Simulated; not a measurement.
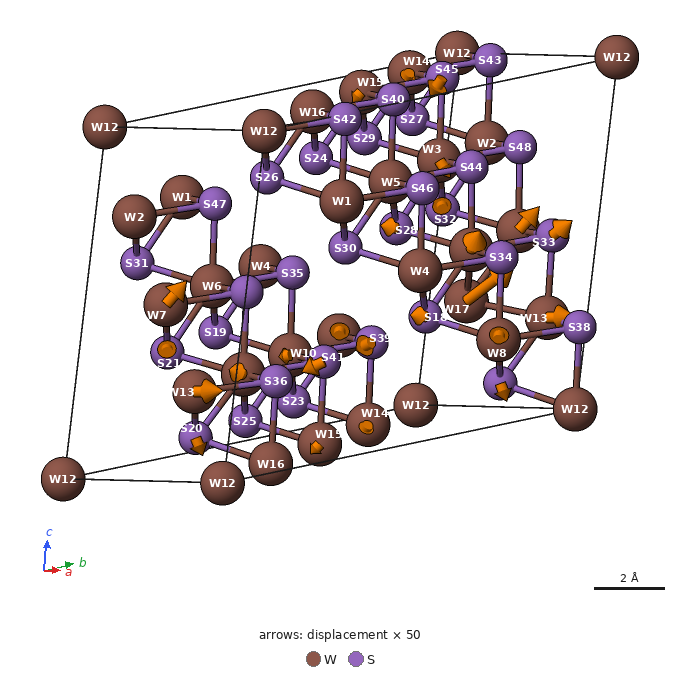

A relaxation of a defect cell of composition W17S31 (cell charge +1). The starting structure is drawn; orange arrows show the displacements, 50 times their true length.

The picture is a ball-and-stick view of the cell of the calculation, seen from a free direction.

Case: W on a S site (a), charge +1, atoms relaxed at the host's cell.

All numbers below come from DFT PBE, scalar-relativistic, plane waves, PAW. Set-up: plane-wave cutoff 420 eV; k-point mesh 2 × 2 × 2; occupations gaussian; smearing width 0.01 eV; mesh shifted by (0.5, 0.5, 0.5); collinear spin; atoms relaxed in a fixed cell; force threshold 0.025 eV/Å; at most 45 steps.

Which element moves most?

Answer. Tungsten: up to 0.040 Å, against 0.016 Å for sulfur.

What happened in the run?

Answer. After 1 accepted move (2 points after the start) the energy has fallen by 22.4 meV per cell of the calculation. Largest force component: 0.3 eV/Å at the start, 0.015 eV/Å at the end. The line search rejected the trial step at point 1 of the run, counted from 0. The largest move is that of a W atom, 0.040 Å along [1 1 1]. Largest moves by element: W 0.040 Å, S 0.016 Å. The cell doesn't change. Some distances before and after: W–W 3.110 → 3.127 Å, S–W 2.432 → 2.445 Å, W–W 3.166 → 3.177 Å, W–W 3.210 → 3.200 Å. Cost: 2.3 min on 4 threads of Intel(R) Xeon(R) Platinum 8559C (Emerald Rapids) (shared host), peak memory 4.7 GiB.

Limits of the set-up: the cell is charged, on a uniform background, and energies carry no finite-size correction.
